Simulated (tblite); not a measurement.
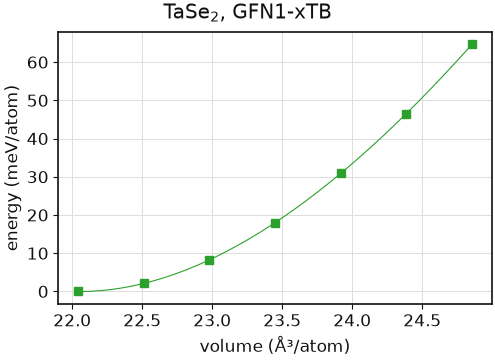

The plot gives the computed energy against volume for TaSe₂, space group R3m (No. 160).

The given structure:
```
CELL_PARAMETERS angstrom
1.73590 1.00222 6.73927
-1.73590 1.00222 6.73927
0.00000 -2.00445 6.73927
ATOMIC_POSITIONS crystal
Ta 0.99994 0.99994 0.99994
Se 0.58417 0.58417 0.58417
Se 0.74889 0.74889 0.74889
```

Method: tight-binding or semiempirical theory, no spin polarisation; energies at scaled volumes of the given cell, shape and fractions fixed, counted from the fit's minimum, third-order Birch-Murnaghan fit (tblite 0.8.0). Level: GFN1-xTB.

```tsv
setting	value
k mesh	1×1×1
occupations	Fermi–Dirac
smearing width	0.05 eV
potentials	the method's own minimal valence basis
fixed cell moment	0.037 μB
program settings	supercell 3,3,3
```

Q: What equilibrium volume and bulk modulus follow from the curve?

A: A third-order Birch–Murnaghan fit gives V0 = 22.05 Å³/atom, B0 = 73.4 GPa and B′ = 4.9.

Note: the fit and the printed pressures don't fully agree, or the minimum lies near the end of the range; gamma point supercell; shape and atomic fractions are frozen while scaling, which makes layered, chain and framework solids too stiff.

Timing: 8 timed runs behind this took 7.7 to 58 s of wall time each (median 8.6 s), on one thread of Arm Neoverse V1. The hosts were shared, so the times are rough.
